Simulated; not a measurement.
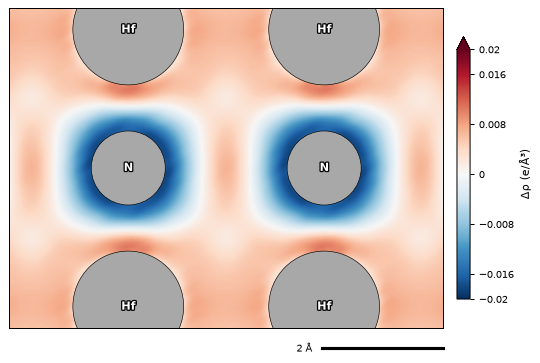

HfN. Difference of the valence pseudo-densities of two functionals at the same geometry, on the (101̄) plane of the calculation cell: PBE less r2SCAN.

Both computed with an electronic-structure code (plane waves, PAW), on the same k-point mesh. Grey discs cover the atomic cores.

```xyz
2
Lattice="0.0000 2.2739 2.2739 2.2739 0.0000 2.2739 2.2739 2.2739 0.0000" Properties=species:S:1:pos:R:3 pbc="T T T"
Hf    0.0000    0.0000    0.0000
N     2.2739    2.2739    2.2739
```

What does the difference map show?

Against r2SCAN, PBE gives more density around Hf (+0.006 e/Å³ on average at 1.2 Å from the nucleus), less density around N (−0.015 e/Å³ on average at 0.8 Å from the nucleus) and a change of +0.006 e/Å³ at the midpoint of Hf–N and +0.007 e/Å³ at the midpoint of Hf–Hf.

Wall time of the runs with 2 atoms in the input: PBE single point, 19 s; r2SCAN single point, 26 s. They ran on one thread of Arm Neoverse V2. Each time covers all that its run computed. The hosts were shared, so the times are rough. The program was a development build.
